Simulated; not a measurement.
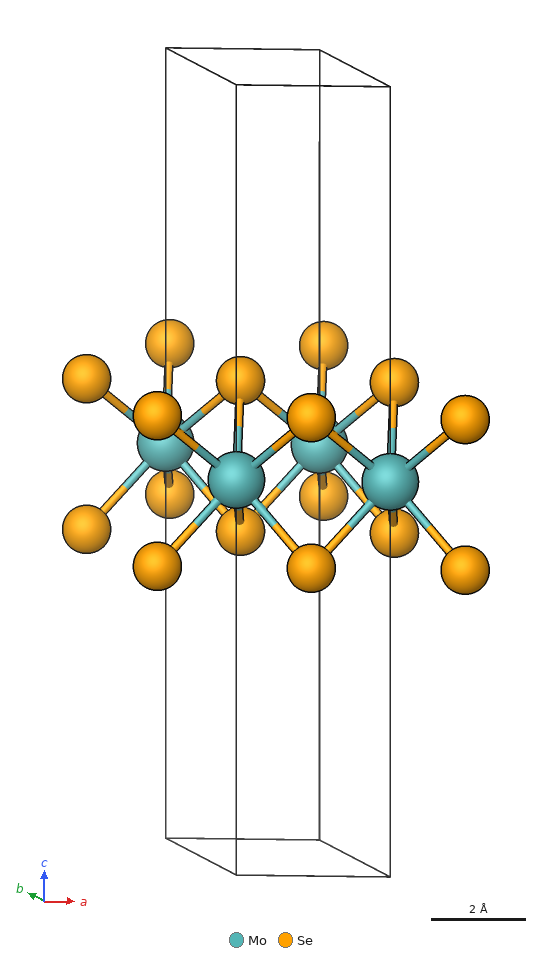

The structure above is drawn in ball-and-stick style and viewed from the side at a slight tilt. Thin lines show the simulation cell, with boundary atoms drawn in all their periodic places. A few atoms beyond the faces are included.

MoSe2, a = 3.30 Å, b = 3.30 Å, c = 17.58 Å, α = 90.00°, β = 90.00°, γ = 120.00°.

Level of theory and settings: DFT PBE+D3(BJ), scalar-relativistic, plane waves, PAW, plane waves up to 420 eV, k-point mesh 9×9×2, Gaussian smearing of 0.05 eV, no spin polarisation.

**Does the calculation give a band gap?**

A semiconductor at this level, with a gap of 1.51 eV on the k-mesh (the true edges may lie between mesh points, so the gap can be somewhat smaller).

Starting structure: a structure listed in the Materials Project. The cell was then strained or its atoms displaced on purpose. It was run through an electronic-structure code as a DFT input.

Cost: the PBE+D3(BJ) single point behind this (3 atoms in its input) took 7.9 s on one thread of Intel Xeon Platinum 8259CL (Skylake/Cascade Lake), with a peak memory of 0.47 GiB. The host was shared, and the program was a development build.
